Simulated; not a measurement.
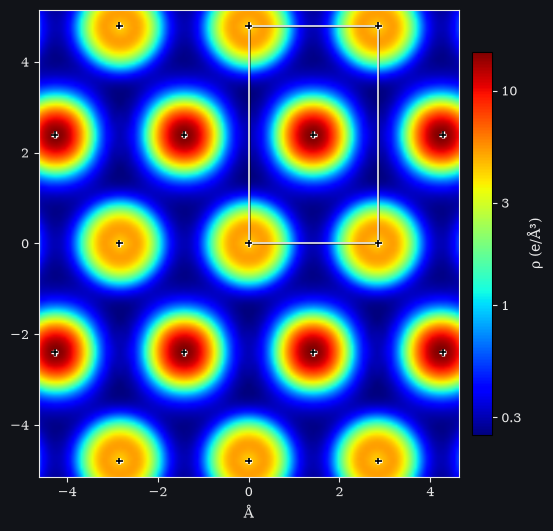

The valence charge density (pseudo) on a plane through atoms (crosses mark nuclei in the plane).

The calculation used an electronic-structure code, DFT PBEsol, scalar-relativistic, plane waves, PAW.

Candidates:
A. NbRh, a = 2.85 Å, b = 2.85 Å, c = 3.85 Å, α = 90.00°, β = 90.00°, γ = 90.00°. Space group P4/mmm; changed on purpose from its base cell (volume × 1.02, shape and atoms relaxed); computed pressure about −5 GPa in this cell; computed without spin polarisation.
B. Nb3Sn, a = 5.43 Å, b = 5.43 Å, c = 5.43 Å, α = 90.00°, β = 90.00°, γ = 90.00°. Space group Pm-3n; changed on purpose from its base cell (volume × 1.10); computed pressure about −14 GPa in this cell.
C. Ti5Al2C3, a = 5.28 Å, b = 3.05 Å, c = 16.13 Å, α = 90.00°, β = 94.69°, γ = 90.00°. Space group Cm; a cell that goes back to a database of computed crystals (as listed there, or changed since), not necessarily the ambient phase; not relaxed (largest force 0.4 eV/Å); computed without spin polarisation.

**Which system is this?**

Candidate A: NbRh on the (101) plane of the conventional cell, which holds Nb and Rh. Nb–Rh (2.79 Å): ρ at the midpoint is about 0.32 e/Å³. Rh–Rh (2.85 Å): the density is about 0.31 e/Å³ at the midpoint.

Wall time of the runs: PBEsol fixed-volume relaxation (2 atoms), 38 s on one thread; PBEsol single point (2 runs, 8 to 10 atoms), 16 to 72 s each on 2 threads. They ran on Arm Neoverse V1 or Arm Neoverse V2. This isn't a like-for-like benchmark. The hosts were shared, and the program was a development build.
